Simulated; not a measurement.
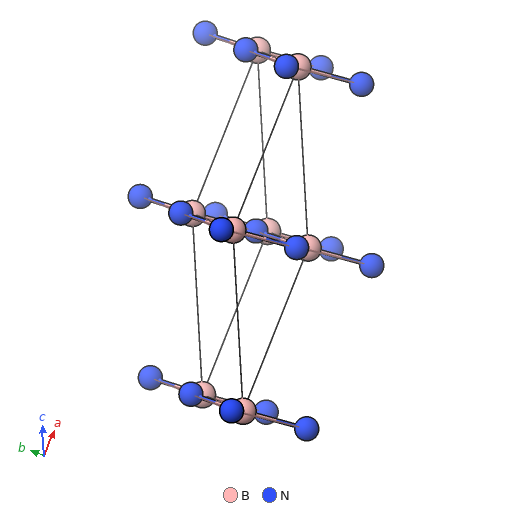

System: BN, space group Fmm2 (No. 42). The picture shows the cell.

The given structure:
```yaml
crystal:
  lattice:
    - [0.00000, 3.49532, 2.16609]
    - [1.25163, 0.00000, 2.16609]
    - [1.25163, 3.49532, 0.00000]
  atoms:
    - { symbol: B, position: [0.00005, 0.00005, 0.99995] }
    - { symbol: N, position: [0.66665, 0.66665, 0.33335] }
```

Calculation: all atoms of one element of a crystal moved along a line, all else fixed, by plane-wave density functional theory with PAW datasets, free energies less that of the undisturbed cell, pressure positive in compression; scalar-relativistic. Level: PBEsol, no spin polarisation.

wave cutoff 420 eV; k mesh 12×12×12; occupations Gaussian; smearing width 0.05 eV; k shift (0, 0, 0) (mesh steps); start as given; moved element B; direction (0, 0, 1) (Cartesian unit vector).

Describe the result: the energy change, force along the direction (sum over moved atoms) and pressure against displacement. The displacement takes the values −0.3000, −0.2250, −0.1500, −0.0750, 0.0000, 0.0750, 0.1500, 0.2250, 0.2625, 0.3000 Å.

The energy rises on both sides of the starting structure, which is therefore the lowest of these points. The energy change is 2.70 eV/cell at displacement −0.3000 Å and 1.29 eV/cell at 0.3000 Å; the lowest computed point is at displacement 0.0000 Å (0.00 eV/cell), and no other minimum shows. The force along the direction (sum over moved atoms) falls from 22.1 eV/Å at displacement −0.3000 Å to −6.5 eV/Å at 0.3000 Å, and changes sign near 0.000 Å. The pressure goes from 46.6 GPa at displacement −0.3000 Å to 23.1 GPa at 0.3000 Å, not monotonically, with a low of 0.6 GPa at 0.0000 Å.

```tsv
displacement (Å)	energy change (eV/cell)	force along the direction (sum over moved atoms) (eV/Å)	pressure (GPa)
-0.3000	2.70	22.1	46.6
-0.2250	1.37	13.9	24.4
-0.1500	0.56	8.0	10.4
-0.0750	0.13	3.5	2.8
0.0000	0.00	0.0	0.6
0.0750	0.11	-2.8	2.4
0.1500	0.40	-4.8	7.4
0.2250	0.81	-6.1	14.6
0.2625	1.05	-6.4	18.8
0.3000	1.29	-6.5	23.1
```

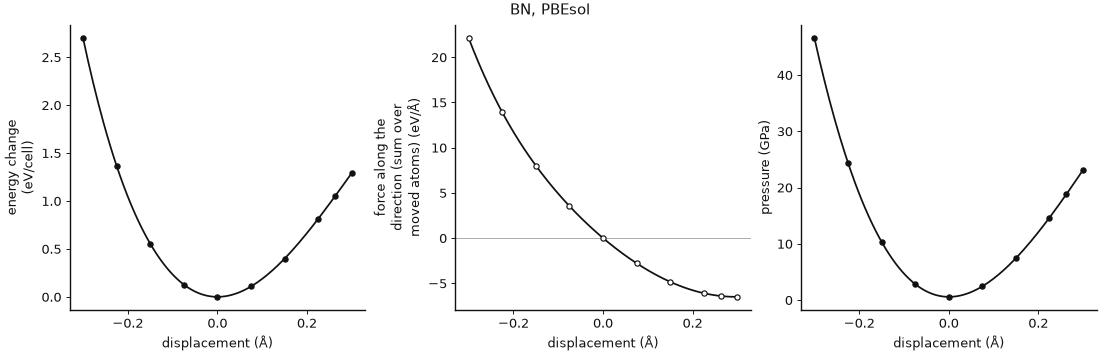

Note: reference crystal is not relaxed.

Run times: 10 of the runs behind this (PBEsol single point; inputs of 2 atoms) took 3.9 to 5.6 s of wall time each (median 4 s), on one thread of Arm Neoverse V2. Launch command: `dft run input.yaml --threads 1 --pin off --max-ram 2560MiB --backend cpu --events-out ev --progress --plain --runs-dir out`. The hosts were shared, so the times are rough. The program was a development build.
